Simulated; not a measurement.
Start from this file.

```
Zr Se
1.0
     5.48256    0.00000    0.00000
     0.00000    3.78070    0.00000
    -1.24935    0.00000   10.19004
Zr Se
2 6
Cartesian
  0.7451 0.9452 3.6127
  3.4881 2.8355 6.5773
  1.9316 2.8355 1.9824
  2.3016 0.9452 8.2077
  5.0405 2.8355 1.9827
  -0.8073 0.9452 8.2073
  0.7462 2.8355 5.6103
  3.4870 0.9452 4.5798
```

Question: Give a crystallographic description of this input.

Answer: The formula is ZrSe3. The atoms follow space group P2_1/m (No. 11); the Bravais lattice is primitive monoclinic. With Z = 2, the cell contains 2 Zr, 6 Se. The coordination shell of Zr holds eight Se at 2.75 to 2.91 Å. Se takes three kinds of site: 2e with two Zr and one Se in a trigonal pyramidal arrangement (2.76 Å to Zr, 2.37 Å to Se); 2e with two Zr and one Se in a trigonal pyramidal arrangement (2.76 Å to Zr, 2.37 Å to Se); 2e with four Zr at 2.75 to 2.91 Å. Some metal-metal contacts may not be counted. The contacts within bonding distance build ZrSe3 layers parallel to (001).

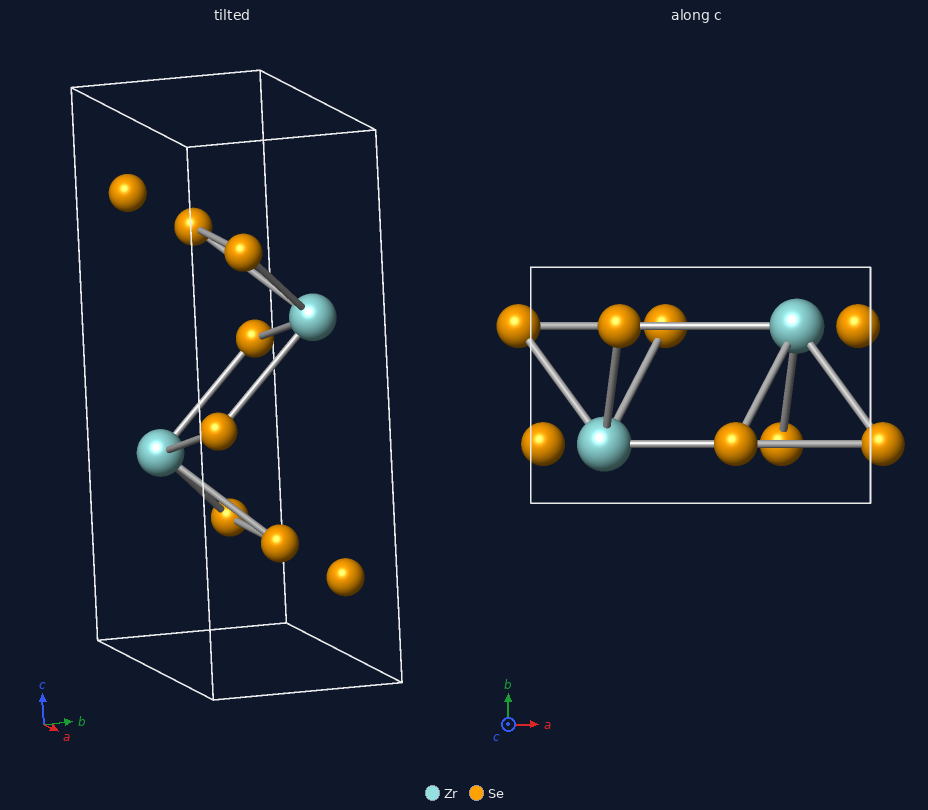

Drawn in the ball-and-stick manner and seen slightly off an axis and along the c axis. One conventional unit cell is framed, with atoms on its boundary repeated.

The initial geometry was a structure as deposited in the Crystallography Open Database. What is shown is the relaxed result from the program, DFT PBE, scalar-relativistic, plane waves, PAW.

Timing: the PBE cell relaxation behind this (8 atoms in its input) took 3.1 min on one thread of AMD EPYC 7R43 (Zen 3), with a peak memory of 1.3 GiB. Launch command: `dft run input.yaml --threads 1 --pin off --max-ram 2560MiB --backend cpu --events-out ev --progress --plain --runs-dir out`. The host was shared with other jobs. The program was a development build.
